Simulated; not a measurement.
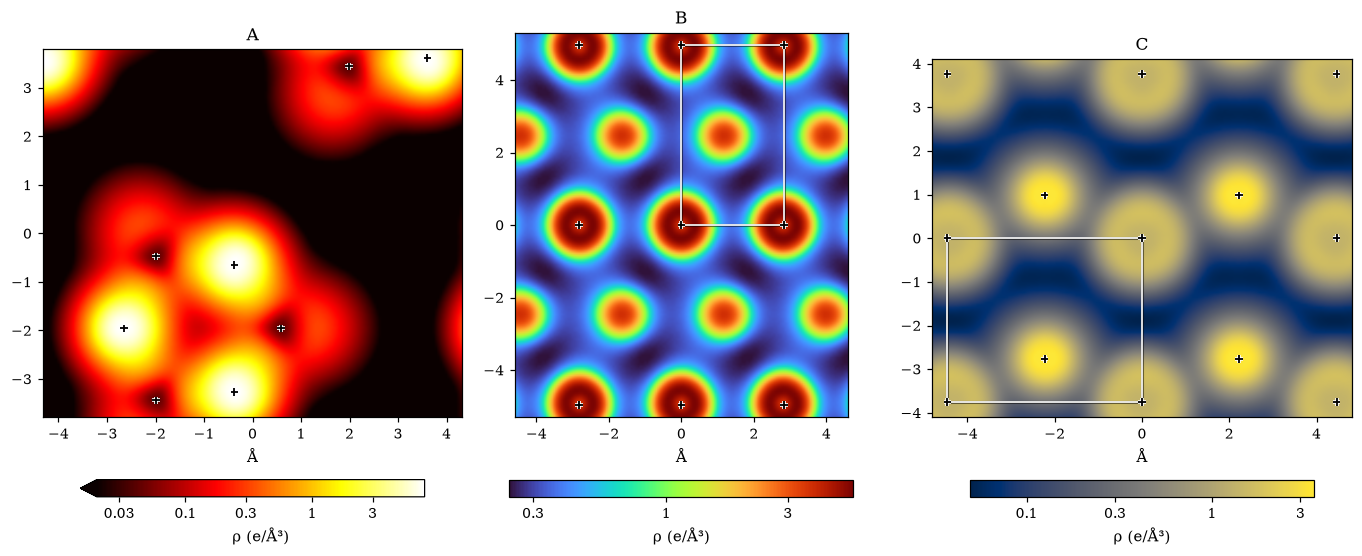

The valence electron density of 3 systems, each on a plane through atoms (crosses mark nuclei in the plane).

Computed with Kohn-Sham DFT of a periodic cell, r2SCAN, built-in PAW.

System 1: W, the (010) plane of the conventional cell. Space group Pbcm; a cell that goes back to a database of computed crystals (as listed there, or changed since), not necessarily the ambient phase; computed pressure about −12 GPa in this cell.

```cif
data_structure
_symmetry_space_group_name_H-M 'P 1'
_symmetry_Int_Tables_number 1
_cell_length_a 2.8283
_cell_length_b 4.8961
_cell_length_c 4.9563
_cell_angle_alpha 90.000
_cell_angle_beta 90.000
_cell_angle_gamma 90.000
_cell_volume 68.63
loop_
_atom_site_label
_atom_site_type_symbol
_atom_site_fract_x
_atom_site_fract_y
_atom_site_fract_z
_atom_site_occupancy
W1 W 0.79317 0.93684 0.75000 1
W2 W 0.20683 0.43684 0.75000 1
W3 W 0.20683 0.06316 0.25000 1
W4 W 0.79317 0.56316 0.25000 1
```

System 2: LaN, the (100) plane of the conventional cell. Space group P4/nmm; a cell that goes back to a database of computed crystals (as listed there, or changed since), not necessarily the ambient phase.

System 3: SiO$_{2}$, the (001) plane of the conventional cell. Space group R32; a cell that goes back to a database of computed crystals (as listed there, or changed since), not necessarily the ambient phase.

Match each panel to its system.

Panel A is system 3, SiO$_{2}$: the plane holds Si and O. Si–O (1.62 Å): ρ is about 1.2 e/Å³ halfway. Panel B is system 1, W: the plane holds W. W–W (2.83 Å): ρ is about 0.37 e/Å³ halfway. Panel C is system 2, LaN: the plane holds La and N. La–N (2.44 Å): ρ is about 0.48 e/Å³ halfway.

Wall time of the runs: r2SCAN single point (4 atoms), 14 s on 2 threads; r2SCAN band structure (2 runs, 4 to 9 atoms), 16 to 27 s each on 2 to 4 threads. They ran on Arm Neoverse V1. Launch command of the longest: `dft run input.yaml --threads 4 --pin off --max-ram 11264MiB --backend cpu --events-out ev --progress --plain --runs-dir out`. Each time covers all that its run computed. The hosts were shared, and the program was a development build.
